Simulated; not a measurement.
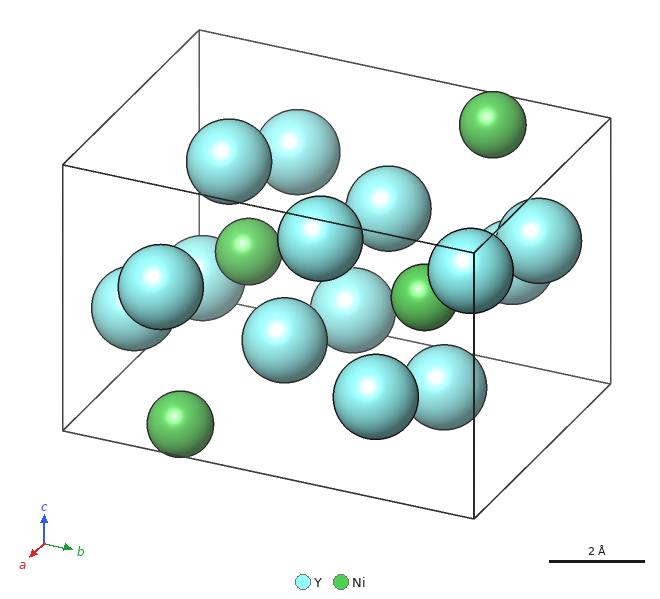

Structure drawing (spheres-only), viewed from a general direction. The conventional unit cell is drawn as a box. Cell: a = 6.879 Å, b = 9.650 Å, c = 6.370 Å, α = 90.00°, β = 90.00°, γ = 90.00°.

Write a short crystallographic description.

- The stoichiometry is Y₃Ni.
- The lattice is primitive orthorhombic and the space group Pnma (No. 62).
- The cell has 16 atoms, namely 12 Y, 4 Ni.
- Each Y has two Ni in a bent arrangement at about 2.7 to 2.9 Å. The neighbours of Ni are six Y in a distorted trigonal prismatic arrangement at about 2.7 to 2.9 Å.

The structure was taken from a structure listed in the Materials Project. The structure drawn was relaxed with DFT PBE, scalar-relativistic, plane waves, PAW.

Timing: the PBE cell relaxation behind this (16 atoms in its input) took 7.2 min of wall time on 4 threads of Arm Neoverse V2, with a peak memory of 2.4 GiB. The host was shared with other jobs. The program was a development build.
